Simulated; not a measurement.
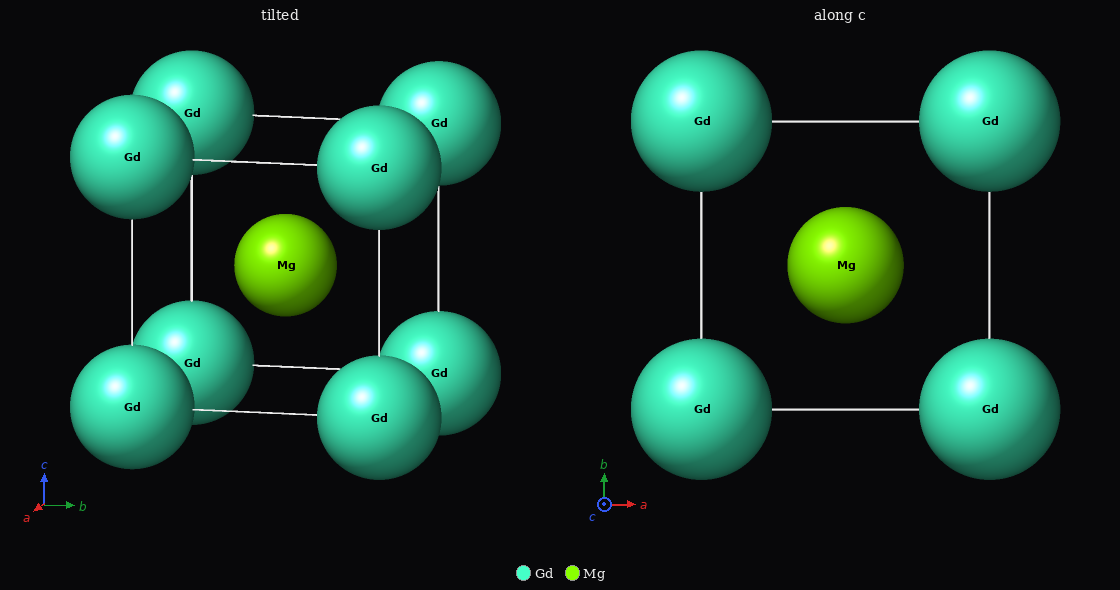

Spheres-only representation of a periodic structure, projected slightly off an axis and along the c axis. The conventional unit cell is drawn as a box.

> Which compound is drawn?

GdMg. The cell holds 1 Gd, 1 Mg, counting shared atoms by their share.

> To which lattice type does it belong?

Primitive cubic.

> Which space group does it belong to?

Pm-3m (No. 221), with Gd on 1a and Mg on 1b.

> Give the prototype.

Caesium chloride (CsCl, B2) type.

Provenance: a structure as deposited in the Crystallography Open Database. Earlier steps of the study may have refined or changed the cell and positions. It went into a calculation with the program.

Cost: the run behind this needed 9.8 s of wall time on 2 threads of Intel Xeon Platinum 8488C (Sapphire Rapids). Shared host; development build.
